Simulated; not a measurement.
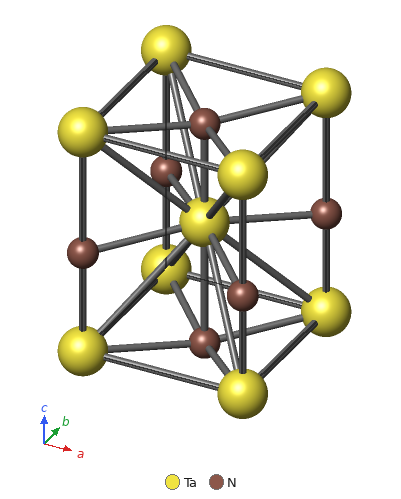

Shown here is a ball-and-stick view of the crystal, taken from a general direction. Atoms at the boundary of the conventional unit cell (the box) are drawn once for each face, edge or corner they touch. Some atoms of the next cells are drawn as well.

TaN, space group I4mm (No. 107), a = 3.08 Å, b = 3.08 Å, c = 4.36 Å, α = 90.00°, β = 90.00°, γ = 90.00°.

The calculation used DFT PBE, scalar-relativistic, plane waves, PAW, with an energy cutoff of 420 eV, k-points about 0.14 Å⁻¹ apart, Gaussian smearing of 0.02 eV, no spin polarisation.

> Does it come out as a metal, or with a gap?

No gap: in this calculation bands cross the Fermi level.

> What is the pressure at this volume?

The computed pressure is 24.0 GPa (compressed: it would expand). The stress isn't hydrostatic: its largest component is 43.1 GPa in size.

The structure was taken from a structure as deposited in the Crystallography Open Database. The cell was then strained or its atoms displaced on purpose. It was run through an electronic-structure code as a DFT input.

At this level of theory the cell isn't at rest (compressed, at 24 GPa and forces up to 2.8 eV/Å), so its distances can differ from those at equilibrium, the more so the softer the solid.

Cost: the PBE single point behind this (2 atoms in its input) needed 29 s of wall time on one thread of Intel Xeon at 2.5 GHz (Skylake/Cascade Lake), with a peak memory of 0.46 GiB. Launch command: `dft run input.yaml --threads 1 --pin off --max-ram 2560MiB --backend cpu --events-out ev --progress --plain --runs-dir out`. The host was shared, and the program was a development build.
